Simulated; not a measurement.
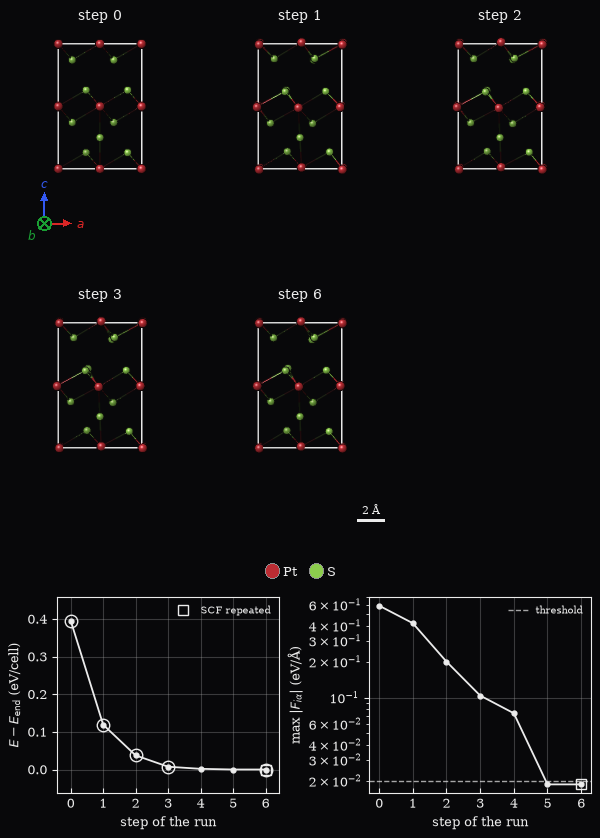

Frames of a relaxation of a defect cell of composition Pt8S15 (started half-way along a vacancy jump, in the symmetry of that start), marked on the history of the run. The picture is a ball-and-stick view of the cell of the calculation, seen along the b axis.

Computed with an electronic-structure code, DFT PBE+D3(BJ), scalar-relativistic, plane waves, PAW. Settings: plane-wave cutoff 420 eV; k-point mesh 6 × 6 × 4; occupations gaussian; smearing width 0.1 eV; no spin polarisation; atoms relaxed in a fixed cell; force threshold 0.02 eV/Å; at most 60 steps.

> What happens along the run?

The largest moves, 0.15 Å, are those of S atoms. By element the largest moves are S 0.15 Å, Pt 0.13 Å. The cell stays as it was. Near-neighbour distances that change, for instance: Pt–S 2.395 → 2.580 Å, Pt–S 2.940 → 2.862 Å, Pt–S 2.395 → 2.335 Å, Pt–S 2.395 → 2.364 Å. Among the angles between lasting bonds that change: S–Pt–S 148.8° → 157.4°, S–Pt–S 96.9° → 90.4°, Pt–S–Pt 96.9° → 91.5°. After 5 accepted moves (6 points after the start) the energy has fallen by 0.396 eV per cell of the calculation. The largest force component goes from 0.59 to 0.019 eV/Å. 1 step only repeated the SCF at the same geometry. From step 0 to 1: S atoms move most (0.18 Å), energy −0.277 eV per cell of the calculation. From step 1 to 2: S atoms move most (0.05 Å), energy −81.5 meV per cell of the calculation. From step 2 to 3: S atoms move most (0.09 Å), energy −30.1 meV per cell of the calculation. From step 3 to 6: S atoms move most (0.03 Å), energy −7.4 meV per cell of the calculation.

Limits of the set-up: the periodic images lie only 7.2 Å apart, so the values are limited by the cell's size.

The PBE+D3(BJ) relaxation behind this (23 atoms in its input) took 2.8 min (wall time) on 4 threads of Intel Xeon 6975P-C (Granite Rapids), with a peak memory of 2.7 GiB. Launch command: `dft run input.yaml --threads 4 --pin off --max-ram 9216MiB --backend cpu --events-out ev --progress --plain --runs-dir out`. The host was shared with other jobs. The program was a development build.
